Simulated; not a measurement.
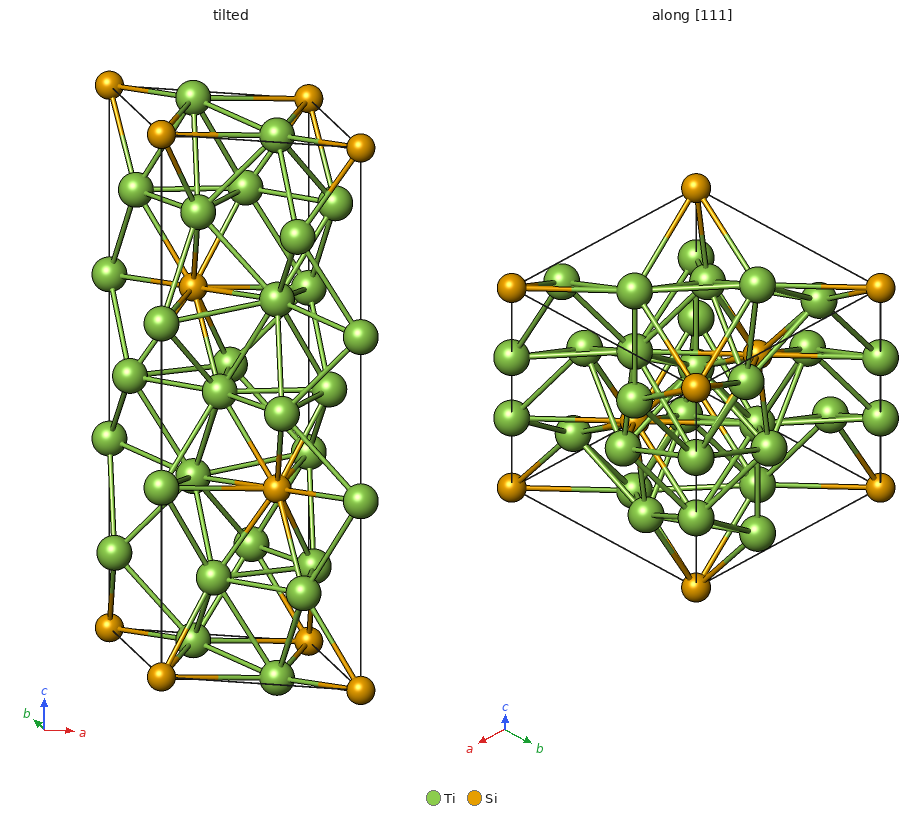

Shown here is a ball-and-stick view of the crystal, taken slightly off an axis and along [111]. The frame is the conventional unit cell; atoms at its boundary are shown with their periodic copies. Cell: a = 4.796 Å, b = 4.796 Å, c = 12.982 Å, α = 90.00°, β = 90.00°, γ = 120.00°.

What does the picture show?

The structure is one of Ti5Si. It is rhombohedral (trigonal R), space group R32 (No. 155). Atoms per cell: 18 (15 Ti, 3 Si). Coordination numbers (contacts within bonding distance): Ti 10 to 12 (mean 10.8) and Si 12. Some metal-metal contacts may not be counted.

Origin of the cell: a structure listed in the Materials Project. The cell was then strained or its atoms displaced on purpose. An electronic-structure calculation with the program was run on it.

At this level of theory the run's own cell isn't at rest (compressed, at 20 GPa), so its distances can differ from those at equilibrium, the more so the softer the solid.

Cost: the PBE single point behind this (6 atoms in its input) needed 17 s (wall time) on 2 threads of Intel Xeon 6975P-C (Granite Rapids), with a peak memory of 0.75 GiB. The host was shared, so the time is rough. The program was a development build.
